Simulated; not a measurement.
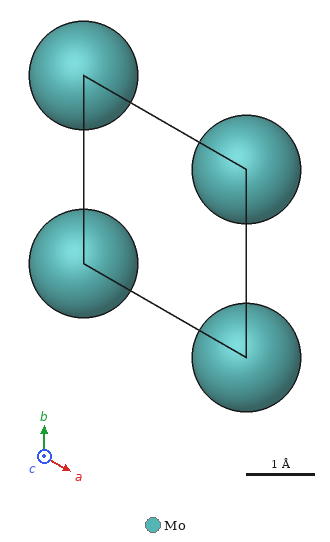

*The structure (spheres-only view of the cell of the calculation, along the c axis; atoms are numbered from 1 in the order of the input). An atom can appear more than once, as a periodic image.*

## Single-point calculation of Mo

- system: Mo (P6/mmm, 1 atom in the cell)
- method: DFT r2SCAN, scalar-relativistic, plane waves, PAW, no spin polarisation

The structure derives from a Materials Project entry. It belongs to a series of runs on one base structure; here: strain +0.015 along x and y, +0.015 along z, atoms carried along. Figures and captions count atoms from 1; the log counts them from 0 in places.

### The program's output
```
Engine: dft, x86_64-unknown-linux-gnu
Pseudopotentials: kind: paw
Pseudopotential: Mo, paw, valence charge 14, recommended cutoff 500 eV (meta_gga), Mo.paw
Functional definition: r2SCAN
  parameter k0 = 0.174
  parameter k1 = 0.065
  parameter a1 = 4.9479
  exchange = r2scan_x(k0 = k0, k1 = k1, a1 = a1)
  correlation = r2scan_c
Crystal: 1 atoms, lattice volume = 17.315 Å³
Basis set: ecut = 500 eV, 417 PW (Γ), exchange–correlation on 96×96×80 points (64 copies of the dense FFT grid, shifted against one another)
Bands: 11, of which v1, the nominal top of the filled ones, is band 7 counted from 1 (6 counted from 0)
Symmetry: 24 space group operations
Space group: P6/mmm (ITA 191), of the structure as read, at distance tolerance 2.6e-5 Å
k-points: 370 of 5832
Non-local potential: Mo, projectors of the file, l = 0: 3, l = 1: 2, l = 2: 2, l = 3: 1
PAW form: soft (Blöchl's): semilocal exchange-correlation on the pseudo side does not see the compensation charge
PAW frozen core: Mo, regenerated for the run's functional (the file was generated under x = pbe(κ = 0.804, μ = 0.2195149727645171), c = pbe(β = 0.06672455060314922))
PAW one-centre angular grid: Mo, 590 points (default); XC on 160 Gauss nodes
Initial density: superposition of atomic densities (neutral atoms: chi_scale 0, normalization atom), corrected by the library's trained network
Initial wavefunctions: pseudopotential atomic-orbital guess
Functional: x = r2scan, c = r2scan; τ floored in thin density (d = 2e-4 eV/Å³)
SCF iter   1: F=—  HF=-4966.649186 eV  |F-HF|=—  |Δ(HF+E_count)|=         —  Δρ=1.24e-2  dr2=1.53e-2  dr2_τ=1.61e-2  ethr=1.77e-3  ⟨swp⟩=5.0  Hψ=24769  notcnv=0
preconditioner: auto → none  [metal: Δε(μ)=0.005 eV  Ē_g=7.706 eV  σ=0.150 eV  W_gap=0.02  n_scr=8 (ndim 8)  ℏωp=21.9 eV  f_vac=0.000  D(μ)=0.75/eV (n_scr^D=8)  sad-step TF]
SCF iter   2: F=—  HF=-4966.649620 eV  |F-HF|=—  |Δ(HF+E_count)|=   4.34e-4  Δρ=6.81e-3  dr2=4.01e-3  dr2_τ=2.05e-4  ethr=1.09e-4  ⟨swp⟩=1.4  Hψ=7674  notcnv=0
SCF iter   3: F=—  HF=-4966.649557 eV  |F-HF|=—  |Δ(HF+E_count)|=   6.33e-5  Δρ=6.35e-4  dr2=2.71e-5  dr2_τ=2.14e-6  ethr=2.86e-5  ⟨swp⟩=2.7  Hψ=6361  notcnv=0
SCF iter   4: F=—  HF=-4966.649591 eV  |F-HF|=—  |Δ(HF+E_count)|=   3.38e-5  Δρ=1.22e-4  dr2=1.85e-6  dr2_τ=6.15e-7  ethr=1.93e-7  ⟨swp⟩=2.3  Hψ=6539  notcnv=0
iter 5 did not close the SCF: its close was put off for the readings that it lacked (scf_convergence_deferred on its scf_iter line)
SCF iter   5: F=-4966.649590 eV  HF=-4966.649590 eV  |F-HF|=7.23e-8  |Δ(HF+E_count)|=   1.61e-7  Δρ=3.36e-5  dr2=7.80e-8  dr2_τ=1.51e-8  ethr=1.32e-8  ⟨swp⟩=2.4  Hψ=6091  notcnv=0
SCF iter   6: F=-4966.649590 eV  HF=-4966.649590 eV  |F-HF|=3.30e-9  |Δ(HF+E_count)|=   8.82e-8  Δρ=7.04e-6  dr2=3.16e-9  dr2_τ=8.31e-10  ethr=5.57e-10  ⟨swp⟩=5.6  Hψ=22484  notcnv=0
SCF 1 converged in 6 iterations: F = -4966.649590 eV  dr2 = 3.16e-9
  greatest PAW one-centre occupation: 0.997 electrons in one spin orbital (limit 2), on the Mo atom at site 0 (counted from 0), in its partial waves of l = 0
```

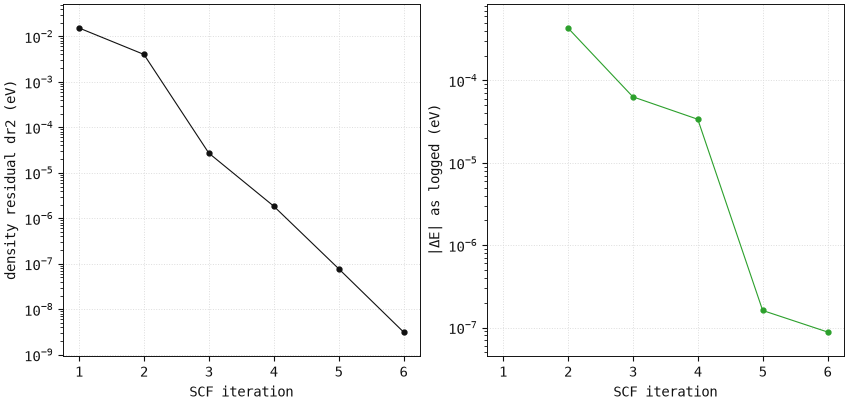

*Convergence of the self-consistent field: density residual dr2 and size of the energy change against the SCF iteration.*

The residual falls at every step.

```
SCF converged after 6 iterations
Free energy (F): -4966.649590 eV
Harris-Foulkes:  -4966.649590 eV  (|F-HF|=3.30e-9)
Internal energy: -4966.641064 eV  (E = F + TS)
E sigma→0 (E₀):  -4966.645327 eV
Entropy (-TS):   -0.008527 eV (-8.527 meV/atom)
Fermi energy:    18.613535 eV
--- Per-component energies (eV) ---
  E_band       = -98.073008
  E_kinetic    = 439.141058
  E_local      = -889.759740  (includes V_loc(G=0)·N_el)
  E_nonlocal   = 143.857954
  E_hartree    = 295.823810
  E_xc         = -177.436051
  E_vxc        = -254.821819  (∫ρ·V_xc dr)
  E_paw        = -3217.642297  (= ΣΔE_a)
  E_vpaw       = -145.139376  (= ΣTr[D̂ρ^β])
  E_aug_tail   = 0.000003  (compensation charges beyond the density's cutoff)
  E_vtau       = 17.001367  (kinetic-family band-sum trace: ∫τ·v_τ [+ j·A + Jᵃ·Aᵃ] dr)
  E_ewald      = -1560.404597
  E_core_change = -0.221204  (= ΣΔE_core)
  E_smearing   = -0.008527  (= −TS)
  E_closure    = 0.000000  (closes the sum)
  Σ components = -4966.649590   (vs F -4966.649590, Δ=0.00e0)
--- Forces (eV/Å), atoms counted from 1 ---
  atom   1  Mo     0.00000000     0.00000000     0.00000000
  max |Σ_I F_I| component: 0.00e0 eV/Å
--- Stress (GPa, compression-positive) ---
       -7.033363      -0.000000      -0.000000
       -0.000000      -7.033363      -0.000000
       -0.000000      -0.000000     -11.581824
  P = ⅓ Tr σ = -8.5495 GPa (-85.495 kbar)
--- Band table (eV; the first three rows and the last of 370) ---
  k-point 0: bands = ["-44.4434", "-17.0191", "-17.0191", "-16.9760", "11.5576", "14.1223", "17.7127", "17.7127", "22.6851", "22.6851", "31.9678"]
  k-point 1: bands = ["-44.4369", "-17.0283", "-17.0148", "-17.0148", "11.6535", "14.2376", "17.7345", "17.7345", "22.5596", "22.5596", "32.0289"]
  k-point 2: bands = ["-44.4180", "-17.1772", "-17.0025", "-17.0025", "11.9225", "14.5849", "17.7978", "17.7978", "22.2143", "22.2143", "32.2109"]
  k-point 369: bands = ["-43.9993", "-18.3071", "-17.7177", "-17.7177", "14.9394", "14.9394", "18.4364", "18.4364", "23.5515", "29.3176", "33.3853"]
```

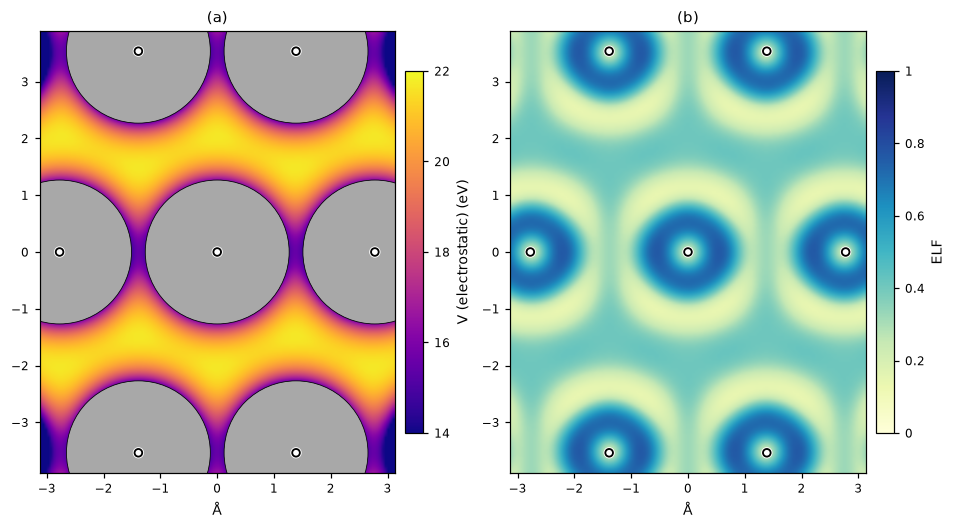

*(a) electrostatic potential energy of an electron; (b) electron localisation function on the (101) plane of the conventional cell. Circles mark the nuclei in the plane (Mo). Grey discs, where drawn, cover atomic cores.*

The section cuts through Mo sites. Mo–Mo (2.78 Å): the ELF is about 0.30 at the midpoint; no shared electron pair. The strong features right at Mo lie inside the PAW spheres (semicore, d or f shells) and say nothing about bonding. Outside the cores the potential energy rises away from the atoms and is highest about 1.8 Å from the nearest atoms; outside the discs it spans about 7 eV, and its zero is arbitrary. The plotted fields are those of the smooth pseudo-waves, so they aren't physical inside the PAW spheres.

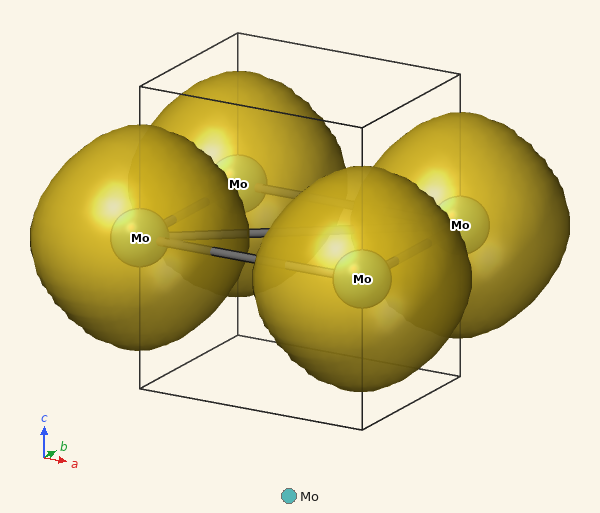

*Isosurface of the valence charge density (pseudo) at 1 e/Å³ (yellow), seen slightly off an axis. Sticks mark near contacts. The outline is the cell set on symmetry axes.*

At this value the density breaks into separate islands; it holds about 65 % of the electrons treated as valence (semicore included). It is pinched off along the Mo–Mo (2.59 Å) and Mo–Mo (2.78 Å) contacts. On the grid the lowest density along these lines, outside the cores, is 0.5 e/Å³ (Mo–Mo, 2.59 Å) and 0.36 e/Å³ (Mo–Mo, 2.78 Å).

This output came from the following input.

### Input file
```yaml
crystal:
  lattice:
    - [2.7765430532, 0.0, 0.0]
    - [-1.3882715266, 2.4045568187, 0.0]
    - [0.0, 0.0, 2.5935084105]
  atoms:
    - { symbol: Mo, position: [0.0, 0.0, 0.5] }
basis:
  ecutwfc: 500
kpoints:
  mp_grid: { grid: [18, 18, 18] }
hamiltonian:
  xc: r2scan
scf:
  occupations: { method: gaussian, width: 0.15 }
output:
  forces: true
  stress: true
  eigenvalues: true
  write_density: true
  write_potential: true
  elf: true
  volumetric_format: npy
```

Launched with:
```bash
dft run input.yaml --threads 1 --pin off --max-ram 2560MiB --backend cpu --events-out ev --progress --plain --runs-dir out
```

### Key numbers

```json
{"quantity": "outcome", "value": "converged"}
{"quantity": "space group (tolerance 0.01 Å)", "value": "P6/mmm (191)"}
{"quantity": "electrons treated", "value": "14"}
{"quantity": "free energy", "value": "−4966.6496 eV"}
{"quantity": "Fermi energy", "value": "18.614 eV"}
{"quantity": "gap on the k-point mesh", "value": "none (metallic)"}
{"quantity": "pressure", "value": "−8.55 GPa"}
{"quantity": "largest force (length of the vector)", "value": "under 0.001 eV/Å"}
{"quantity": "hardware", "value": "1 thread of Intel Xeon @ 2.50GHz (Skylake/Cascade Lake), 189 GiB of memory available, shared host"}
{"quantity": "wall time", "value": "21 s"}
{"quantity": "peak memory", "value": "0.44 GiB"}
```

### Notes

The cell is under a tension of 8.5 GPa at this level, so it is not at its volume of zero pressure.
